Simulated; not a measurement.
Tl: geometry relaxation

System: Tl (P6₃/mmc, 2 atoms in the cell).
Method: DFT PBE+D3(BJ), scalar-relativistic, plane waves, PAW, no spin polarisation.

The structure derives from an entry of the Crystallography Open Database. It belongs to a series of runs on one base structure; here: volume × 1.03, shape and atoms relaxed. Figures and captions count atoms from 1; the log counts them from 0 in places.

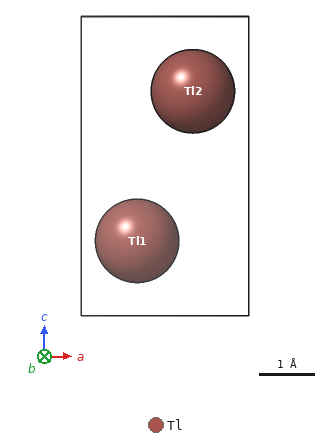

Fig. 1: The starting structure (spheres-only view of the cell of the calculation, along the b axis; atoms are numbered from 1 in the order of the input).

Summary

| quantity | value |
| --- | --- |
| outcome | converged |
| space group (tolerance 0.01 Å) | P6₃/mmc (194) |
| electrons treated | 26 |
| free energy | −22888.9420 eV |
| Fermi energy | 9.535 eV |
| gap on the k-point mesh | none (metallic) |
| pressure | −0.88 GPa |
| final volume | 61.00 Å³ |
| largest force (length of the vector) at the end | under 0.001 eV/Å |
| final cell | a = 3.570 Å, b = 3.570 Å, c = 5.528 Å, α = 90.00°, β = 90.00°, γ = 120.00° |
| hardware | 1 thread of Arm Neoverse V2, 24 GiB of memory available, shared host |
| wall time | 11 s |
| peak memory | 0.4 GiB |

Spin–orbit coupling is left out, which matters for Tl.

Input
```yaml
crystal:
  lattice:
    - [3.5695581097, 0.0, 0.0]
    - [-1.7847790548, 3.0913280033, 0.0]
    - [0.0, 0.0, 5.5275772587]
  atoms:
    - { symbol: Tl, position: [0.3333333333, 0.6666666667, 0.25] }
    - { symbol: Tl, position: [0.6666666667, 0.3333333333, 0.75] }
basis:
  ecutwfc: 420
kpoints:
  mp_grid: { grid: [15, 15, 8] }
hamiltonian:
  xc: pbe
  dispersion: d3bj
scf:
  occupations: { method: gaussian, width: 0.1 }
output:
  forces: true
  stress: true
  eigenvalues: true
relax:
  adjacent_minimum: "off"
  f_tol: 0.01
  max_steps: 30
  cell: { stress_tol: 0.1, fix: [volume] }
```

Launch command:
```bash
dft run input.yaml --threads 1 --pin off --max-ram 2560MiB --backend cpu --events-out ev --progress --plain --runs-dir out
```

What the program printed
```
Engine: dft, aarch64-unknown-linux-gnu
Pseudopotentials: kind: paw
Pseudopotential: Tl, paw, valence charge 13, recommended cutoff 420 eV (normal), Tl.paw
Functional definition: PBE
  parameter kappa = 0.804
  parameter beta = 0.06672455060314922
  exchange = pbe_x(kappa = kappa, mu = beta*pi^2/3)
  correlation = pbe_c(beta = beta)
Crystal: 2 atoms, lattice volume = 60.995 Å³
Basis set: ecut = 420 eV, 1153 PW (Γ), exchange–correlation on 48×48×80 points (8 copies of the dense FFT grid, shifted against one another)
Bands: 17, of which v1, the nominal top of the filled ones, is band 13 counted from 1 (12 counted from 0)
Symmetry: 24 space group operations
Space group: P63/mmc (ITA 194), of the structure as read, at distance tolerance 3.9e-5 Å
k-points: 135 of 1800
Non-local potential: Tl, projectors of the file, l = 0: 2, l = 1: 2, l = 2: 2, l = 3: 1
PAW form: soft (Blöchl's): semilocal exchange-correlation on the pseudo side does not see the compensation charge
PAW one-centre angular grid: Tl, 590 points (default); XC on 64 Gauss nodes
Initial density: superposition of atomic densities (neutral atoms: chi_scale 0, normalization atom), corrected by the library's trained network
Initial wavefunctions: pseudopotential atomic-orbital guess
Functional: x = pbe(κ = 0.804, μ = 0.2195149727645171), c = pbe(β = 0.06672455060314922)
SCF iter   1: F=—  HF=-22888.943674 eV  |F-HF|=—  |Δ(HF+E_count)|=         —  Δρ=5.83e-4  dr2=1.92e-4  ethr=1.77e-3  ⟨swp⟩=5.9  Hψ=11165  notcnv=0
preconditioner: auto → Kerker (q_TF=auto, 2.367 Å⁻¹)  [metal: Δε(μ)=0.025 eV  Ē_g=13.501 eV  σ=0.100 eV  W_gap=0.14  n_scr=22 (ndim 8)  ℏωp=24.2 eV  f_vac=0.000  D(μ)=0.71/eV (n_scr^D=2)]
SCF iter   2: F=—  HF=-22888.941916 eV  |F-HF|=—  |Δ(HF+E_count)|=   1.76e-3  Δρ=3.35e-4  dr2=6.49e-5  ethr=7.37e-7  ⟨swp⟩=2.6  Hψ=5141  notcnv=0
SCF iter   3: F=—  HF=-22888.941959 eV  |F-HF|=—  |Δ(HF+E_count)|=   4.35e-5  Δρ=1.44e-4  dr2=1.69e-5  ethr=2.50e-7  ⟨swp⟩=2.0  Hψ=2565  notcnv=0
SCF iter   4: F=—  HF=-22888.941962 eV  |F-HF|=—  |Δ(HF+E_count)|=   2.96e-6  Δρ=3.94e-5  dr2=8.21e-7  ethr=6.50e-8  ⟨swp⟩=2.0  Hψ=2678  notcnv=0
iter 5 did not close the SCF: its close was put off for the readings that it lacked (scf_convergence_deferred on its scf_iter line)
SCF iter   5: F=-22888.941963 eV  HF=-22888.941963 eV  |F-HF|=2.75e-9  |Δ(HF+E_count)|=   6.50e-7  Δρ=9.20e-6  dr2=4.17e-8  ethr=3.16e-9  ⟨swp⟩=2.2  Hψ=4030  notcnv=0
SCF iter   6: F=-22888.941963 eV  HF=-22888.941963 eV  |F-HF|=8.55e-10  |Δ(HF+E_count)|=   1.21e-8  Δρ=2.08e-6  dr2=2.35e-9  ethr=1.60e-10  ⟨swp⟩=2.5  Hψ=7930  notcnv=0
SCF 1 converged in 6 iterations: F = -22888.941963 eV  dr2 = 2.35e-9
  greatest PAW one-centre occupation: 0.963 electrons in one spin orbital (limit 2), on the Tl atom at site 1 (counted from 0), in its partial waves of l = 2
relax step   1: F+E_penalty+E_count = -22888.94196285 eV  Δ(F+E_penalty+E_count) = +0.000e0 eV  max|allowed force component| = 4.857e-17 eV/Å  Δτ_max = 0.0000 Å  P = -0.879 GPa  Ω = 60.995 Å³  fix = [volume]  reactions: volume -0.879 GPa  (6 SCF iters, dr2 threshold 1.00e-7 eV, accepted)
Initial density: handed on by an earlier stage of this run
Initial wavefunctions: pseudopotential atomic-orbital guess (no wavefunctions were taken with the density)
iter 1 solved again at ethr=3.42e-8 eV; its pass at ethr=3.10e-3 eV (dr2=8.90e-6 eV) is discarded
SCF iter   1: F=—  HF=-22888.941966 eV  |F-HF|=—  |Δ(HF+E_count)|=         —  Δρ=2.04e-6  dr2=2.29e-9  ethr=3.42e-8  ⟨swp⟩=3.0  Hψ=17884  notcnv=0
preconditioner: auto → Kerker (q_TF=auto, 2.367 Å⁻¹)  [metal: Δε(μ)=0.024 eV  Ē_g=13.504 eV  σ=0.100 eV  W_gap=0.14  n_scr=22 (ndim 8)  ℏωp=24.2 eV  f_vac=0.000  D(μ)=0.71/eV (n_scr^D=2)]
SCF iter   2: F=—  HF=-22888.941963 eV  |F-HF|=—  |Δ(HF+E_count)|=   3.50e-6  Δρ=9.81e-7  dr2=5.77e-10  ethr=8.80e-12  ⟨swp⟩=2.1  Hψ=4071  notcnv=0
SCF iter   3: F=-22888.941963 eV  HF=-22888.941963 eV  |F-HF|=5.82e-11  |Δ(HF+E_count)|=  2.87e-10  Δρ=2.99e-7  dr2=6.40e-11  ethr=1.00e-12  ⟨swp⟩=2.6  Hψ=9486  notcnv=0
SCF 2 converged in 3 iterations: F = -22888.941963 eV  dr2 = 6.40e-11
relax step   2: F+E_penalty+E_count = -22888.94196285 eV  Δ(F+E_penalty+E_count) = -1.070e-9 eV  max|allowed force component| = 4.626e-17 eV/Å  Δτ_max = 0.0000 Å  P = -0.879 GPa  Ω = 60.995 Å³  fix = [volume]  reactions: volume -0.879 GPa  stress off target by 3.47e-2 GPa on what of the cell is left free  SCF on the basis re-selected at this cell (its energy is not comparable with the rows above)  (3 SCF iters)
```

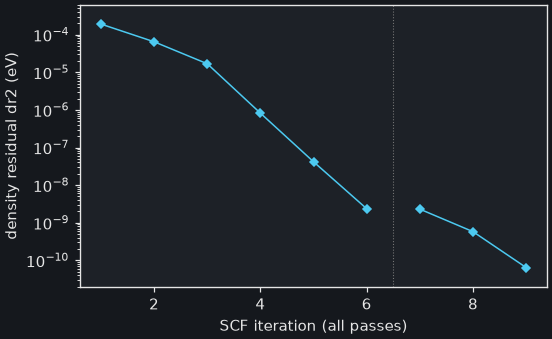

Fig. 2: Convergence of the self-consistent field: density residual dr2 against the SCF iteration. The dotted lines part the SCF passes of the relaxation: geometry steps, rejected trials and re-solves on a re-selected basis. The passes take 6 and 3 iterations.

```
basis re-selected at this cell: Δ(F+E_penalty+E_count) = -1.070e-9 eV, ΔP = -0.000 GPa vs the last step (what re-selecting the basis moved, of the pressure what is left beyond the Pulay correction that the steps carried, after the strain that the cell walked since its last selection, with what the two solves' SCF thresholds leave and, on support functions, any second-order correction that the steps lacked; it is no measure of the basis error at this ecutwfc). This SCF's stress stands 3.47e-2 GPa from its target on what of the cell is left free (relax.cell.stress_tol is 1.00e-1 GPa) and its largest allowed force component is 4.63e-17 eV/Å (relax.f_tol is 1.00e-2 eV/Å): within both
SCF converged after 3 iterations
Free energy (F): -22888.941963 eV
Harris-Foulkes:  -22888.941963 eV  (|F-HF|=5.82e-11)
Internal energy: -22888.938434 eV  (E = F + TS)
E sigma→0 (E₀):  -22888.940198 eV
Entropy (-TS):   -0.003529 eV (-1.764 meV/atom)
Fermi energy:    9.535391 eV
--- Per-component energies (eV) ---
  E_band       = -5.455603
  E_kinetic    = 666.599946
  E_local      = -1825.000120  (includes V_loc(G=0)·N_el)
  E_nonlocal   = 634.257598
  E_hartree    = 673.857655
  E_xc         = -461.297331
  E_vxc        = -284.018799  (∫ρ·V_xc dr)
  E_paw        = -20327.999316  (= ΣΔE_a)
  E_vpaw       = -545.009499  (= ΣTr[D̂ρ^β])
  E_aug_tail   = 0.000067  (compensation charges beyond the density's cutoff)
  E_ewald      = -2248.715359
  E_disp       = -0.641574  (pairwise vdW)
  E_smearing   = -0.003529  (= −TS)
  E_closure    = 0.000000  (closes the sum)
  Σ components = -22888.941963   (vs F -22888.941963, Δ=0.00e0)
--- Forces (eV/Å), atoms counted from 1 ---
  atom   1  Tl    -0.00000000    -0.00000000     0.00000000
  atom   2  Tl     0.00000000     0.00000000     0.00000000
  max |Σ_I F_I| component: 1.85e-17 eV/Å
--- Stress (GPa, compression-positive) ---
       -0.861908       0.000000       0.000000
       -0.000000      -0.861908       0.000000
        0.000000       0.000000      -0.913951
  P = ⅓ Tr σ = -0.8793 GPa (-8.793 kbar)
--- Band table (eV; the first three rows and the last of 135) ---
  k-point 0: bands = ["-2.1644", "-1.9671", "-1.9671", "-1.9604", "-1.9180", "-1.9180", "-1.9083", "-1.9083", "-1.5825", "-1.5825", "-0.0958", "4.6834", "7.0429", "16.7147", "16.7147", "18.7460", "18.7460"]
  k-point 1: bands = ["-2.1541", "-1.9917", "-1.9917", "-1.9628", "-1.9279", "-1.9279", "-1.8694", "-1.8694", "-1.5868", "-1.5868", "-0.0121", "4.0674", "7.8271", "16.7843", "16.7843", "18.6710", "18.6710"]
  k-point 2: bands = ["-2.1251", "-2.0159", "-2.0159", "-1.9739", "-1.9532", "-1.9532", "-1.8044", "-1.8044", "-1.6019", "-1.6019", "0.2439", "3.0502", "9.3483", "16.9871", "16.9871", "17.3400", "18.4483"]
  k-point 134: bands = ["-2.1279", "-2.1279", "-1.9210", "-1.9210", "-1.8209", "-1.8209", "-1.7952", "-1.7952", "-1.5786", "-1.5786", "5.2678", "5.2678", "8.6386", "8.6386", "9.7838", "9.7838", "17.1175"]
--- Relaxed structure (1 steps of the walk, 1 accepted, 1 SCFs on fresh bases) ---
  F+E_penalty+E_count = -22888.94196285 eV   max|allowed force component| = 4.626e-17 eV/Å   (the final SCF, on the basis selected at the relaxed cell)
  cell:  # Å, volume = 60.9950 Å³
    - [3.5695581097086833, -2.886747651692797e-11, 0.0]
    - [-1.7847790548293416, 3.0913280033069137, 0.0]
    - [0.0, 0.0, 5.5275772587]
  atoms:
    - { symbol: Tl, position: [0.33333333333333326, 0.6666666666666665, 0.25] }
    - { symbol: Tl, position: [0.6666666666666665, 0.33333333333333326, 0.75] }
```

Trajectory as extended XYZ (Å, eV, eV/Å), 2 frames, from step=1 to step=2
```
2
Lattice="3.5696 0.0000 0.0000 -1.7848 3.0913 0.0000 0.0000 0.0000 5.5276" Properties=species:S:1:pos:R:3:forces:R:3 step=1 energy=-22888.94196 pressure_GPa=-0.88
Tl    0.0000    2.0609    1.3819    0.0000   0.0000   0.0000
Tl    1.7848    1.0304    4.1457    0.0000   0.0000   0.0000
2
Lattice="3.5696 0.0000 0.0000 -1.7848 3.0913 0.0000 0.0000 0.0000 5.5276" Properties=species:S:1:pos:R:3:forces:R:3 step=2 energy=-22888.94196 pressure_GPa=-0.88
Tl    0.0000    2.0609    1.3819    0.0000   0.0000   0.0000
Tl    1.7848    1.0304    4.1457    0.0000   0.0000   0.0000
```

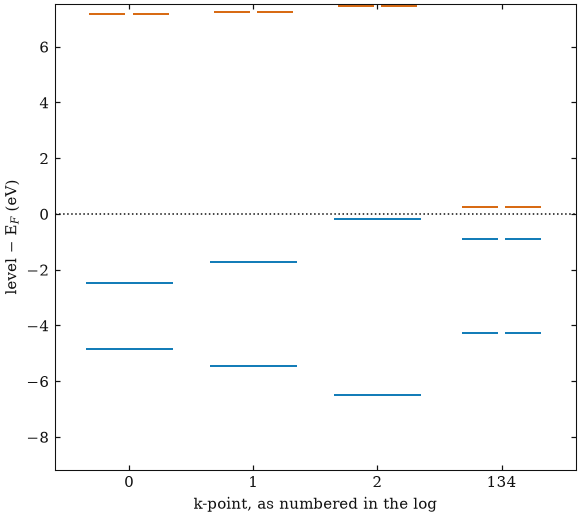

Fig. 3: Kohn–Sham levels near the Fermi level (dotted) at the few k-points that the log prints; levels within 0.02 eV of each other stand side by side. The system is metallic on the full mesh.
